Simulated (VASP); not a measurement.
# Run report: TaSeS, geometry relaxation (part 1 of 3)

TaSeS (P1, 3 atoms in the cell), computed with Kohn-Sham DFT of a periodic cell, RPBE, VASP PAW PBE potentials, recommended, no spin polarisation (VASP 6.6.1).

The structure derives from a Materials Project entry. It belongs to a series of runs on one base structure; here: cell sheared at random, sigma 0.06, atoms nudged by 0.01 A.

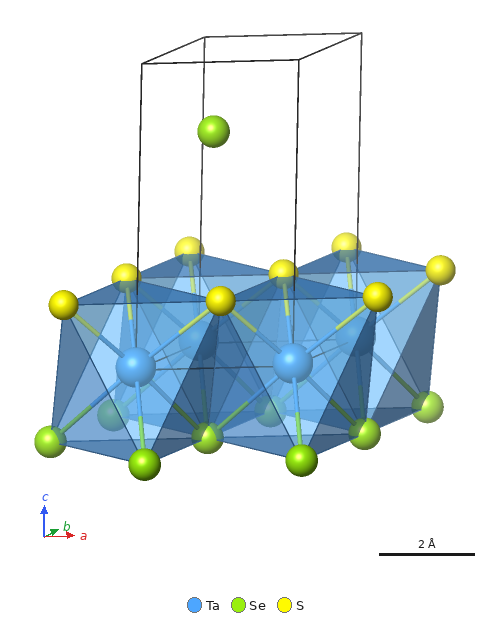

Figure 1. The input geometry (polyhedral view of the reduced cell, seen slightly off an axis; polyhedra are completed across the faces of the cell).

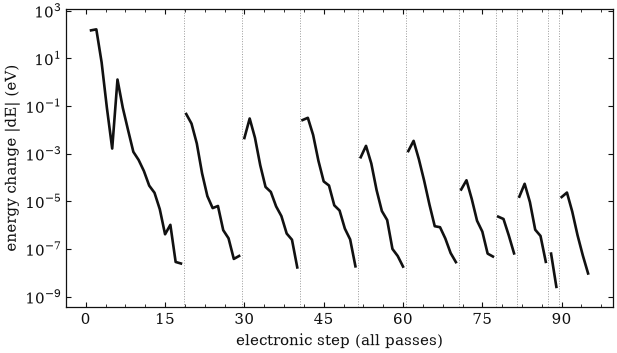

Figure 2. Convergence of the self-consistent field: energy change |dE| against the electronic step. Each stretch between dotted lines is the SCF of one geometry step of a relaxation. The 11 ionic steps take 2 to 18 electronic steps each. The density is held fixed in the first few steps, and dE rises again when its update begins.

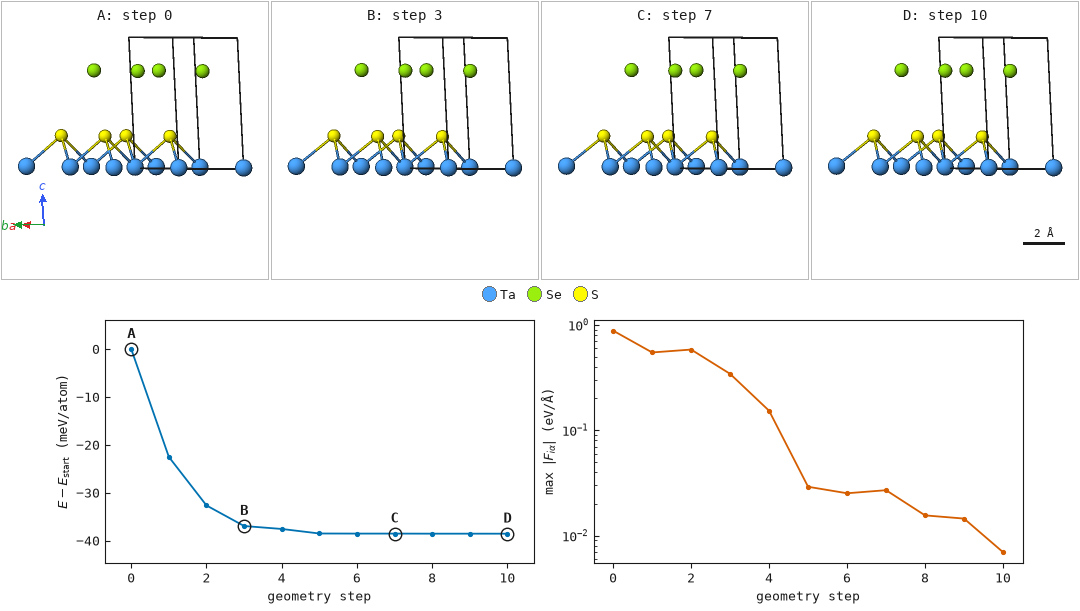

Figure 3. Frames of the relaxation (ball-and-stick view of the reduced cell, repeated 2 × 2 × 1, seen at an oblique angle) above the curves, on which the letters mark them (steps are counted from 0).

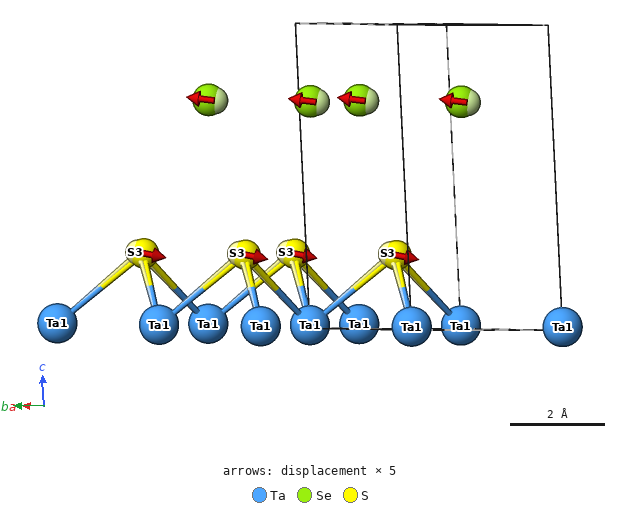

Figure 4. Start (faint) and end (solid) with the displacements as red arrows, magnified 5 times (ball-and-stick view of the reduced cell, repeated 2 × 2 × 1, seen at an oblique angle). The largest moves, 0.13 Å, are those of Se2 and S3. By element the largest moves are S 0.13 Å, Se 0.13 Å, Ta 0.01 Å. The cell stays as it was. Among the contacts that change: Ta1–Se2 2.500 → 2.590 Å, Ta1–S3 2.576 → 2.494 Å. Among the angles that change: Ta1–S3–Ta1 87.1° → 90.1°, S3–Ta1–S3 87.1° → 90.1°, Se2–Ta1–S3 94.7° → 92.6°. The space group stays P1 (No. 1). The energy falls by 38.5 meV per atom in 10 geometry steps. Largest force component: 0.88 eV/Å at the start, 0.007 eV/Å at the end. (Atoms are counted from 1 in the order of the input.)

These pictures come from the run below.

INCAR
```
SYSTEM = TaSeS
  PREC = Accurate
  ENCUT = 520
  EDIFF = 1E-7
  ISMEAR = 0
  SIGMA = 0.05
  LREAL = .FALSE.
  LASPH = .TRUE.
  NELM = 100
  ALGO = Fast
  ISIF = 2
  LWAVE = .FALSE.
  LCHARG = .FALSE.
  GGA = RP
  IBRION = 2
  NSW = 60
  EDIFFG = -0.01
```

KPOINTS
```
regular mesh
0
G
  9 9 4
  0 0 0
```

POSCAR
```
TaSeS
1.0
    3.3405659700      0.1161671600     -0.0845560900
   -1.5696792700      2.9304485000      0.0671563700
   -0.1576181500      0.0535490400      6.5401836400
Ta Se S
1 1 1
Direct
    0.0026703500      0.0018193600      0.0092143800
    0.6628294900      0.3324373500      0.7449610800
    0.3345001600      0.6657433000      0.2458245400
```

Launched with:
```bash
cat potpaw_PBE.64/Ta_pv/POTCAR potpaw_PBE.64/Se/POTCAR potpaw_PBE.64/S/POTCAR > POTCAR
mpirun -np 1 vasp_std > vasp.out
```

OSZICAR
```
N       E                     dE             d eps       ncg     rms          rms(c)
DAV:   1     0.149883090204E+03    0.14988E+03   -0.11528E+04  4890   0.136E+03
DAV:   2    -0.152851553863E+02   -0.16517E+03   -0.16335E+03  6269   0.309E+02
DAV:   3    -0.220748729858E+02   -0.67897E+01   -0.67358E+01  6654   0.604E+01
DAV:   4    -0.221579338346E+02   -0.83061E-01   -0.82960E-01  6421   0.717E+00
DAV:   5    -0.221595787432E+02   -0.16449E-02   -0.16444E-02  6852   0.933E-01    0.169E+01
RMM:   6    -0.208650390618E+02    0.12945E+01   -0.42287E+00  5198   0.123E+01    0.833E+00
RMM:   7    -0.207798588257E+02    0.85180E-01   -0.87839E-01  5174   0.573E+00    0.409E+00
RMM:   8    -0.207896781516E+02   -0.98193E-02   -0.28152E-01  5025   0.313E+00    0.551E-01
RMM:   9    -0.207908760570E+02   -0.11979E-02   -0.59882E-02  5409   0.148E+00    0.460E-01
RMM:  10    -0.207903294398E+02    0.54662E-03   -0.11000E-02  5139   0.754E-01    0.125E-01
RMM:  11    -0.207905163727E+02   -0.18693E-03   -0.47340E-03  5996   0.411E-01    0.936E-02
RMM:  12    -0.207904705902E+02    0.45782E-04   -0.74112E-04  5155   0.201E-01    0.529E-02
RMM:  13    -0.207904935973E+02   -0.23007E-04   -0.21849E-04  5451   0.991E-02    0.159E-02
RMM:  14    -0.207904983021E+02   -0.47047E-05   -0.43381E-05  6069   0.384E-02    0.192E-02
RMM:  15    -0.207904987177E+02   -0.41559E-06   -0.64833E-06  5913   0.156E-02    0.226E-02
RMM:  16    -0.207904997569E+02   -0.10392E-05   -0.29398E-06  4770   0.134E-02    0.619E-03
RMM:  17    -0.207904997856E+02   -0.28702E-07   -0.13006E-06  4531   0.817E-03    0.258E-03
RMM:  18    -0.207904998103E+02   -0.24750E-07   -0.27015E-07  3427   0.324E-03
   1 F= -.20790500E+02 E0= -.20789264E+02  d E =-.207905E+02
       N       E                     dE             d eps       ncg     rms          rms(c)
DAV:   1    -0.208368318732E+02   -0.46332E-01   -0.47118E+00  5303   0.152E+01    0.108E+00
RMM:   2    -0.208551482726E+02   -0.18316E-01   -0.20262E-01  4993   0.404E+00    0.222E-01
RMM:   3    -0.208578390771E+02   -0.26908E-02   -0.29710E-02  4970   0.161E+00    0.256E-01
RMM:   4    -0.208579887153E+02   -0.14964E-03   -0.46997E-03  5460   0.649E-01    0.140E-01
RMM:   5    -0.208580053179E+02   -0.16603E-04   -0.11547E-03  5170   0.319E-01    0.287E-02
RMM:   6    -0.208580105432E+02   -0.52253E-05   -0.27168E-04  5667   0.146E-01    0.191E-02
RMM:   7    -0.208580169484E+02   -0.64052E-05   -0.81699E-05  5619   0.752E-02    0.102E-02
RMM:   8    -0.208580175669E+02   -0.61848E-06   -0.15440E-05  5094   0.364E-02    0.419E-03
RMM:   9    -0.208580178501E+02   -0.28325E-06   -0.51976E-06  5908   0.185E-02    0.193E-03
RMM:  10    -0.208580178886E+02   -0.38541E-07   -0.10504E-06  4742   0.810E-03    0.972E-04
RMM:  11    -0.208580179399E+02   -0.51228E-07   -0.24737E-07  3354   0.415E-03
   2 F= -.20858018E+02 E0= -.20856742E+02  d E =-.675181E-01
       N       E                     dE             d eps       ncg     rms          rms(c)
DAV:   1    -0.208534678323E+02    0.45501E-02   -0.73668E+00  4960   0.191E+01    0.145E+00
RMM:   2    -0.208834350788E+02   -0.29967E-01   -0.33265E-01  4989   0.517E+00    0.269E-01
RMM:   3    -0.208881176576E+02   -0.46826E-02   -0.50991E-02  5001   0.207E+00    0.345E-01
RMM:   4    -0.208884452001E+02   -0.32754E-03   -0.83081E-03  5596   0.835E-01    0.223E-01
RMM:   5    -0.208884048942E+02    0.40306E-04   -0.23272E-03  5085   0.429E-01    0.586E-02
RMM:   6    -0.208883800476E+02    0.24847E-04   -0.43272E-04  5412   0.188E-01    0.238E-02
RMM:   7    -0.208883862081E+02   -0.61605E-05   -0.17161E-04  5348   0.104E-01    0.146E-02
RMM:   8    -0.208883886158E+02   -0.24077E-05   -0.33788E-05  5127   0.528E-02    0.698E-03
RMM:   9    -0.208883890629E+02   -0.44705E-06   -0.13093E-05  5828   0.275E-02    0.230E-03
RMM:  10    -0.208883893088E+02   -0.24591E-06   -0.30266E-06  5696   0.132E-02    0.212E-03
RMM:  11    -0.208883892918E+02    0.16946E-07   -0.57723E-07  4517   0.619E-03
   3 F= -.20888389E+02 E0= -.20887217E+02  d E =-.978895E-01
       N       E                     dE             d eps       ncg     rms          rms(c)
DAV:   1    -0.208625844067E+02    0.25805E-01   -0.54147E+00  4904   0.203E+01    0.864E-01
RMM:   2    -0.208946605869E+02   -0.32076E-01   -0.36116E-01  5061   0.576E+00    0.203E-01
RMM:   3    -0.209007812988E+02   -0.61207E-02   -0.58510E-02  5091   0.214E+00    0.209E-01
RMM:   4    -0.209012864972E+02   -0.50520E-03   -0.81716E-03  5459   0.859E-01    0.163E-01
RMM:   5    -0.209012178322E+02    0.68665E-04   -0.21109E-03  5159   0.443E-01    0.580E-02
RMM:   6    -0.209012641034E+02   -0.46271E-04   -0.47201E-04  5354   0.200E-01    0.261E-02
RMM:   7    -0.209012709351E+02   -0.68316E-05   -0.13564E-04  5369   0.105E-01    0.131E-02
RMM:   8    -0.209012750621E+02   -0.41270E-05   -0.36418E-05  6174   0.543E-02    0.571E-03
RMM:   9    -0.209012757828E+02   -0.72070E-06   -0.82328E-06  5636   0.252E-02    0.150E-03
RMM:  10    -0.209012760366E+02   -0.25382E-06   -0.22852E-06  5055   0.123E-02    0.129E-03
RMM:  11    -0.209012760554E+02   -0.18816E-07   -0.34963E-07  3332   0.425E-03
   4 F= -.20901276E+02 E0= -.20899902E+02  d E =-.128868E-01
       N       E                     dE             d eps       ncg     rms          rms(c)
DAV:   1    -0.209005662327E+02    0.70980E-03   -0.36561E-01  5310   0.528E+00    0.215E-01
RMM:   2    -0.209027016478E+02   -0.21354E-02   -0.24147E-02  5056   0.149E+00    0.537E-02
RMM:   3    -0.209030914550E+02   -0.38981E-03   -0.37428E-03  5052   0.551E-01    0.506E-02
RMM:   4    -0.209031212038E+02   -0.29749E-04   -0.50603E-04  5395   0.218E-01    0.376E-02
RMM:   5    -0.209031172681E+02    0.39357E-05   -0.14866E-04  5073   0.116E-01    0.109E-02
RMM:   6    -0.209031189218E+02   -0.16537E-05   -0.30780E-05  5657   0.509E-02    0.658E-03
RMM:   7    -0.209031190228E+02   -0.10098E-06   -0.94963E-06  5209   0.274E-02    0.390E-03
RMM:   8    -0.209031190738E+02   -0.50962E-07   -0.22291E-06  5427   0.140E-02    0.123E-03
RMM:   9    -0.209031190921E+02   -0.18375E-07   -0.54789E-07  3794   0.674E-03
   5 F= -.20903119E+02 E0= -.20901776E+02  d E =-.147298E-01
       N       E                     dE             d eps       ncg     rms          rms(c)
DAV:   1    -0.209018289461E+02    0.12901E-02   -0.60630E-01  5079   0.694E+00    0.344E-01
RMM:   2    -0.209052940428E+02   -0.34651E-02   -0.38938E-02  5079   0.195E+00    0.108E-01
RMM:   3    -0.209058788975E+02   -0.58485E-03   -0.55394E-03  4960   0.715E-01    0.834E-02
RMM:   4    -0.209059519901E+02   -0.73093E-04   -0.91824E-04  5536   0.286E-01    0.593E-02
RMM:   5    -0.209059593103E+02   -0.73203E-05   -0.26751E-04  5096   0.156E-01    0.127E-02
RMM:   6    -0.209059602187E+02   -0.90840E-06   -0.50148E-05  5535   0.663E-02    0.868E-03
RMM:   7    -0.209059610424E+02   -0.82369E-06   -0.20595E-05  5262   0.391E-02    0.523E-03
RMM:   8    -0.209059613197E+02   -0.27731E-06   -0.42499E-06  5394   0.203E-02    0.166E-03
RMM:   9    -0.209059613879E+02   -0.68153E-07   -0.12587E-06  4957   0.993E-03    0.999E-04
RMM:  10    -0.209059614161E+02   -0.28232E-07   -0.24698E-07  3400   0.449E-03
   6 F= -.20905961E+02 E0= -.20904797E+02  d E =-.284232E-02
       N       E                     dE             d eps       ncg     rms          rms(c)
DAV:   1    -0.209059298954E+02    0.31492E-04   -0.14236E-02  6864   0.106E+00    0.474E-02
RMM:   2    -0.209060067721E+02   -0.76877E-04   -0.85916E-04  5044   0.289E-01    0.167E-02
RMM:   3    -0.209060193353E+02   -0.12563E-04   -0.11192E-04  4912   0.105E-01    0.111E-02
RMM:   4    -0.209060208754E+02   -0.15401E-05   -0.16852E-05  5278   0.414E-02    0.737E-03
RMM:   5    -0.209060214133E+02   -0.53788E-06   -0.48179E-06  5028   0.220E-02    0.156E-03
RMM:   6    -0.209060214777E+02   -0.64421E-07   -0.10322E-06  4653   0.995E-03    0.109E-03
RMM:   7    -0.209060215262E+02   -0.48547E-07   -0.31366E-07  3498   0.538E-03
   7 F= -.20906022E+02 E0= -.20904873E+02  d E =-.290243E-02
       N       E                     dE             d eps       ncg     rms          rms(c)
DAV:   1    -0.209060191883E+02    0.22894E-05   -0.32190E-04  6969   0.159E-01    0.708E-03
RMM:   2    -0.209060210117E+02   -0.18234E-05   -0.19480E-05  5042   0.436E-02    0.250E-03
RMM:   3    -0.209060213859E+02   -0.37417E-06   -0.25556E-06  4871   0.159E-02    0.168E-03
RMM:   4    -0.209060214516E+02   -0.65725E-07   -0.37884E-07  3769   0.621E-03
   8 F= -.20906021E+02 E0= -.20904875E+02  d E =-.290236E-02
       N       E                     dE             d eps       ncg     rms          rms(c)
DAV:   1    -0.209060055834E+02    0.15802E-04   -0.98599E-03  5156   0.860E-01    0.421E-02
RMM:   2    -0.209060603054E+02   -0.54722E-04   -0.62414E-04  5059   0.242E-01    0.129E-02
RMM:   3    -0.209060696195E+02   -0.93141E-05   -0.97957E-05  5063   0.911E-02    0.102E-02
RMM:   4    -0.209060702667E+02   -0.64724E-06   -0.13817E-05  5399   0.363E-02    0.694E-03
RMM:   5    -0.209060699115E+02    0.35524E-06   -0.40781E-06  5057   0.193E-02    0.167E-03
RMM:   6    -0.209060698825E+02    0.29029E-07   -0.80647E-07  4460   0.839E-03
   9 F= -.20906070E+02 E0= -.20904932E+02  d E =-.484309E-04
       N       E                     dE             d eps       ncg     rms          rms(c)
DAV:   1    -0.209060698470E+02    0.64439E-07   -0.18744E-06  6374   0.118E-02    0.904E-04
RMM:   2    -0.209060698496E+02   -0.25896E-08   -0.82588E-08  2885   0.262E-03
  10 F= -.20906070E+02 E0= -.20904932E+02  d E =-.483980E-04
       N       E                     dE             d eps       ncg     rms          rms(c)
DAV:   1    -0.209060546487E+02    0.15198E-04   -0.41963E-03  5002   0.568E-01    0.310E-02
RMM:   2    -0.209060780698E+02   -0.23421E-04   -0.26388E-04  5058   0.159E-01    0.940E-03
RMM:   3    -0.209060818142E+02   -0.37444E-05   -0.39951E-05  5000   0.603E-02    0.717E-03
RMM:   4    -0.209060821977E+02   -0.38348E-06   -0.67358E-06  5410   0.247E-02    0.479E-03
RMM:   5    -0.209060821434E+02    0.54261E-07   -0.19880E-06  5060   0.132E-02    0.124E-03
RMM:   6    -0.209060821340E+02    0.94531E-08   -0.39128E-07  3755   0.581E-03
  11 F= -.20906082E+02 E0= -.20904938E+02  d E =-.122843E-04
```

Parts of OUTCAR
```
SYSTEM = TaSeS
   PREC = Accurate
   ENCUT = 520
   EDIFF = 1E-7
   ISMEAR = 0
   LREAL = .FALSE.
   LASPH = .TRUE.
   NELM = 100
   ISIF = 2
   GGA = RP
   IBRION = 2
   NSW = 60
   EDIFFG = -0.01

 ion  position               nearest neighbor table
   1  0.003  0.002  0.009-   3 2.38   2 2.50   3 2.54   3 2.58   2 2.67   2 2.67
   2  0.663  0.332  0.745-   1 2.50   1 2.67   1 2.67
   3  0.335  0.666  0.246-   1 2.38   1 2.54   1 2.58

  LATTYP: Found a triclinic cell.
 ALAT       =     3.3436545188
 B/A-ratio  =     0.9944346990
 C/A-ratio  =     1.9566321153
 COS(alpha) =     0.0387776397
 COS(beta)  =     0.0490658687
 COS(gamma) =     0.4415326232

  Lattice vectors:

 A1 = (   3.3405659700,   0.1161671600,  -0.0845560900)
 A2 = (   1.5696792700,  -2.9304485000,  -0.0671563700)
 A3 = (   0.1576181500,  -0.0535490400,  -6.5401836400)

Analysis of symmetry for initial positions (statically):
=====================================================================
 Subroutine PRICEL returns:
 Original cell was already a primitive cell.

 Routine SETGRP: Setting up the symmetry group for a
 triclinic supercell.

 Subroutine GETGRP returns: Found  1 space group operations
 (whereof  1 operations were pure point group operations)
 out of a pool of  2 trial point group operations.

The static configuration has the point symmetry C_1 .
```

Timing: the RPBE relaxation behind this (3 atoms in its input) took 8.1 min of wall time on one MPI rank of Intel Xeon 6975P-C (Granite Rapids). The host was shared, so the time is rough.
